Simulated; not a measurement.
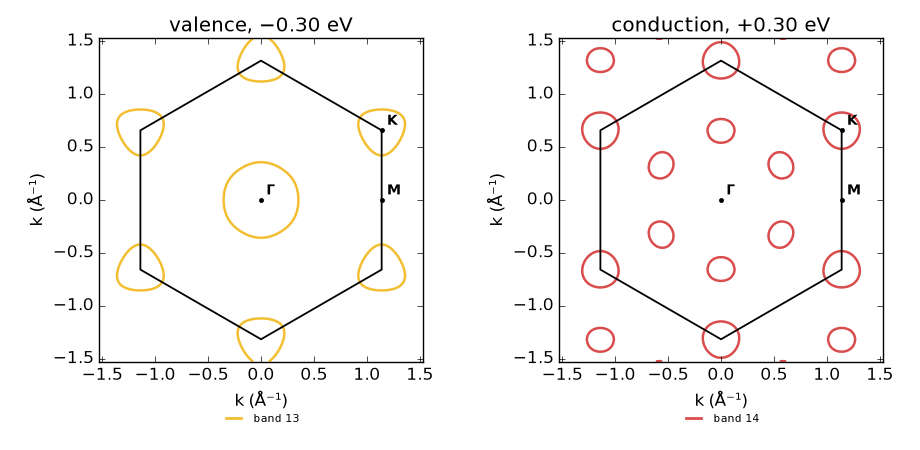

A single layer of WS₂ (space group of the slab cell P-6m2): constant-energy contours at both band edges (energies from each edge).

These are results of DFT PBE, scalar-relativistic, plane waves, PAW; levels and slopes on a dense k mesh at the converged density, not measurements. No spin polarisation. The levels come from a k mesh of 72×72×1 points. The geometry was not relaxed. The cell comes from a database of computed structures, not from a measurement.

Masses come from a second pass at points close to the extrema; at the energies drawn a band may no longer be parabolic.

Is the gap direct or indirect, and how large does the calculation make it?

The gap is direct, 1.81 eV at this level of theory, which underestimates gaps and can reorder valleys that lie close. Another valley lies within 0.05 eV of an edge.

Give the valleys and their effective masses.

Valence band (extrema up to 0.30 eV from the edge): two equivalent maxima at K, mass 0.41 mₑ in all directions; one maximum at Γ, 0.03 eV below the edge, mass 2.78 mₑ in all directions. Band 13 forms the valence edge.
Conduction band (extrema up to 0.30 eV from the edge): two equivalent minima at K, mass 0.30 mₑ in all directions; six equivalent minima on the K–Γ line, 0.22 eV above the edge, principal masses 0.59 and 0.79 mₑ. Band 14 forms the conduction edge.

Spin-orbit coupling, left out here, can change the gap, its kind, the place of the band edges and the masses, since the compound holds W.

The run behind this (3 atoms in its input) took 1.8 min on one thread of Arm Neoverse V2, with a peak memory of 0.85 GiB. Command: `dft run input.yaml --threads 1 --pin off --max-ram 3072MiB --backend cpu --events-out ev --progress --plain --runs-dir out`. The host was shared with other jobs. The program was a development build.
